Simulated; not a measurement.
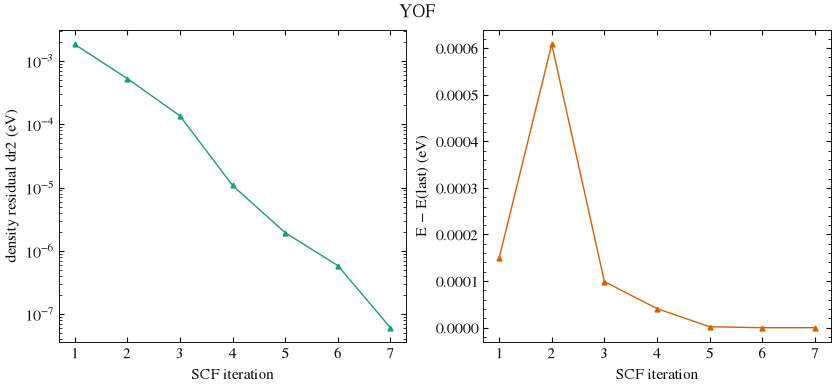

The plot shows the SCF iterations of a calculation: density residual dr2, Harris–Foulkes energy less its last value. The starting density is a sum of atomic densities corrected by a trained network.

YOF (6 atoms in the cell), run with an electronic-structure code.

```
crystal:
  lattice:
    - [3.6321942648, 0.0, 0.0]
    - [0.0, 3.6321942648, 0.0]
    - [0.0, 0.0, 6.2105262473]
  atoms:
    - { symbol: "Y", position: [0.5, 0.0, 0.7095573137] }
    - { symbol: "Y", position: [0.0, 0.5, 0.2904426863] }
    - { symbol: O, position: [0.0, 0.0, 0.5] }
    - { symbol: O, position: [0.5, 0.5, 0.5] }
    - { symbol: F, position: [0.5, 0.5, 0.0] }
    - { symbol: F, position: [0.0, 0.0, 0.0] }
basis:
  ecutwfc: 420
kpoints:
  mp_grid: { grid: [8, 8, 6] }
hamiltonian:
  xc: pbe
scf:
  occupations: { method: fixed }
  max_iter: 60
output:
  forces: true
  eigenvalues: true
  stress: true
```

Run as:
```bash
dft run input.yaml --threads 1 --pin off --max-ram 2560MiB --backend cpu --events-out ev --progress --plain --runs-dir out
```

### How did this run end?

The run converged; it took 7 iterations. The residual falls at every step.

### Read the residual at the first and at the last step drawn.

It starts near 2 × 10⁻³ and ends near 6 × 10⁻⁸ eV.

### Is anything amiss with this input?

The input holds an odd setting (fixed occupations whatever the gap), but it does no harm here: the energy lies within 1 meV per atom of a run with usual settings.

Time and hardware: of two timed runs behind this (inputs of 6 atoms), the shorter needed 3.8 s of wall time and the longer 3.9 s, on one thread of Intel Xeon 6975P-C (Granite Rapids). Among them: PBE single point, 3.8 s. The hosts were shared, so the times are rough. The program was a development build.
